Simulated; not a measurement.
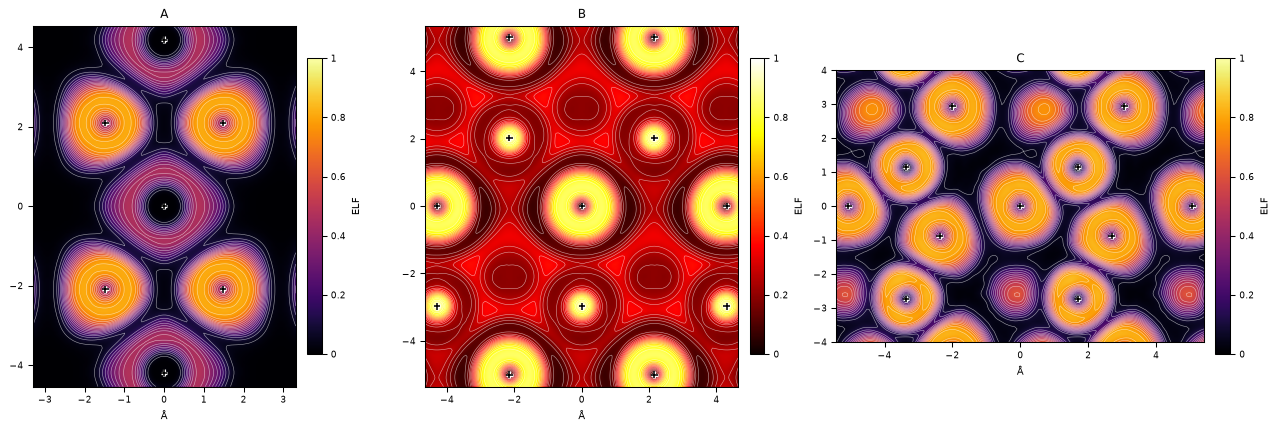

The ELF of 3 systems, each on a plane through atoms (crosses mark nuclei in the plane).

Computed with Kohn-Sham DFT of a periodic cell, PBE, built-in PAW.

System 1: PbF2, the (110) plane of the conventional cell. Space group Fm-3m; computed pressure about 3 GPa in this cell.

```
CELL_PARAMETERS angstrom
5.92732 0.00000 0.00000
0.00000 5.92732 0.00000
0.00000 0.00000 5.92732
ATOMIC_POSITIONS crystal
Pb 0.00000 0.00000 0.00000
Pb 0.50000 0.50000 0.00000
Pb 0.50000 0.00000 0.50000
Pb 0.00000 0.50000 0.50000
F 0.75000 0.25000 0.25000
F 0.25000 0.75000 0.25000
F 0.25000 0.25000 0.75000
F 0.75000 0.75000 0.75000
F 0.25000 0.25000 0.25000
F 0.75000 0.75000 0.25000
F 0.75000 0.25000 0.75000
F 0.25000 0.75000 0.75000
```

System 2: GdCu2, the (011̄) plane of the cell of the magnetic structure. Space group Imma; a structure from a database of computed crystals, not necessarily the ambient phase; computed pressure about 2 GPa in this cell; spin-polarised.

```
Gd Cu
1.0
     4.30345    0.00000    0.00000
     0.00000    6.88231    0.00000
     0.00000    0.00000    7.27332
Gd Cu
4 8
Direct
  0.00000 0.00000 0.04336
  0.50000 0.50000 0.54336
  0.50000 0.00000 0.45664
  0.00000 0.50000 0.95664
  0.00000 0.69601 0.33501
  0.50000 0.19601 0.83501
  0.50000 0.30399 0.16499
  0.00000 0.80399 0.66499
  0.00000 0.19601 0.66499
  0.50000 0.69601 0.16499
  0.00000 0.30399 0.33501
  0.50000 0.80399 0.83501
```

System 3: ZrO2, the (101) plane of the conventional cell. Space group Pca2₁; computed pressure about 6 GPa in this cell.

```xyz
12
Lattice="5.2600 0.0000 0.0000 0.0000 5.0680 0.0000 0.0000 0.0000 5.0770" Properties=species:S:1:pos:R:3 pbc="T T T"
Zr    2.7878    3.7148    1.2692
Zr    2.4722    1.3532    3.8077
Zr    0.1578    1.3532    1.2692
Zr    5.1022    3.7148    3.8077
O     3.8345    2.3465    2.5385
O     1.4255    2.7215    0.0000
O     1.2045    2.7215    2.5385
O     4.0555    2.3465    0.0000
O     4.5289    4.7234    2.0003
O     0.7311    0.3446    4.5388
O     1.8989    0.3446    2.0003
O     3.3611    4.7234    4.5388
```

Question: Which map belongs to which system?

Answer: Panel A is system 1, PbF2: the plane holds Pb and F. Pb–F (2.57 Å): the ELF is about 0.15 at the midpoint; no shared electron pair shows on this line. Panel B is system 2, GdCu2: the plane holds Gd and Cu. Gd–Cu (2.96 Å): the ELF is about 0.15 at the midpoint; no localised pair shows between them. Panel C is system 3, ZrO2: the plane holds Zr and O. Zr–O (2.05 Å): the ELF peaks at about 0.85 in the valence shell of O, 0.6 Å from its nucleus, and drops to about 0.25 between the two atoms: no localised pair shows between them.

Cost: 3 timed runs behind this (PBE single point; inputs of 3 to 12 atoms) needed 0.37 s to 3.6 min of wall time each, on 2 to 4 threads of AMD EPYC 9R45 (Zen 5) or Intel Xeon Platinum 8259CL (Skylake/Cascade Lake). Launch command of the longest: `dft run input.yaml --threads 2 --pin off --max-ram 5632MiB --backend cpu --events-out ev --progress --plain --runs-dir out`. The hosts were shared, so the times are rough. The program was a development build.
